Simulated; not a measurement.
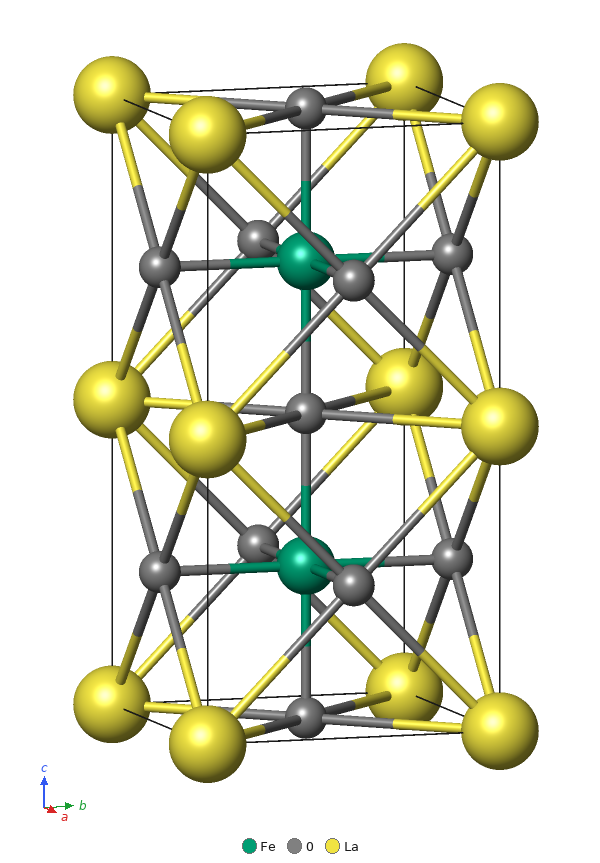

View slightly off an axis, drawn as a ball-and-stick model. The simulation cell is drawn as a box.

```xyz
10
Lattice="3.8926 0.0000 0.0000 0.0000 3.8926 0.0000 0.0000 0.0000 7.7852" Properties=species:S:1:pos:R:3 pbc="T T T"
Fe    1.9463    1.9463    1.9463
Fe    1.9463    1.9463    5.8389
O     1.9463    1.9463    0.0000
O     1.9463    1.9463    3.8926
O     0.0000    1.9463    1.9463
O     0.0000    1.9463    5.8389
O     1.9463    0.0000    1.9463
O     1.9463    0.0000    5.8389
La    0.0000    0.0000    0.0000
La    0.0000    0.0000    3.8926
```

Calculation details: DFT, PAW plane waves, r2SCAN; plane waves to 500 eV, k-points on a 6×6×3 grid, Fermi-Dirac smearing of 0.1 eV, collinear spins.

What does the calculation find for the magnetism?

Answer. In the lowest state found: antiferromagnetic (within this cell). Site moments: 1 Fe +3.7 μB and 1 Fe −3.7 μB. The net spin moment of the whole cell is 0.0 μB.

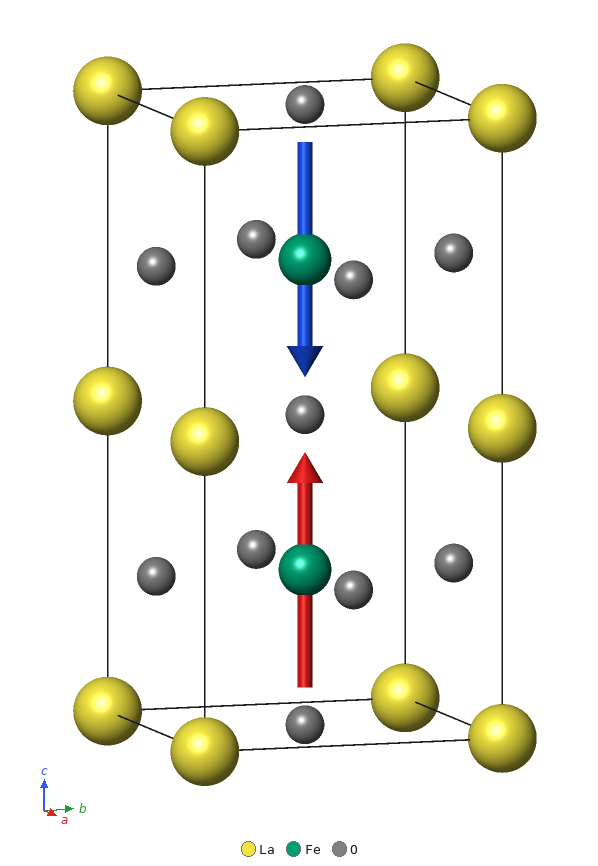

Arrows are the site magnetic moments above 0.25 μB (those induced on non-metal atoms are left out); longer means larger, and red and blue are up and down (without spin-orbit coupling the axis itself is arbitrary).

The picture shows a structure as deposited in the Crystallography Open Database, scaled to 100.2 % of the listed volume; the geometry isn't optimised. The program was used for an electronic-structure calculation on it.

Run time: the run behind this (10 atoms in its input) took 70 s of wall time on 2 threads (processor not recorded). The program was a development build.
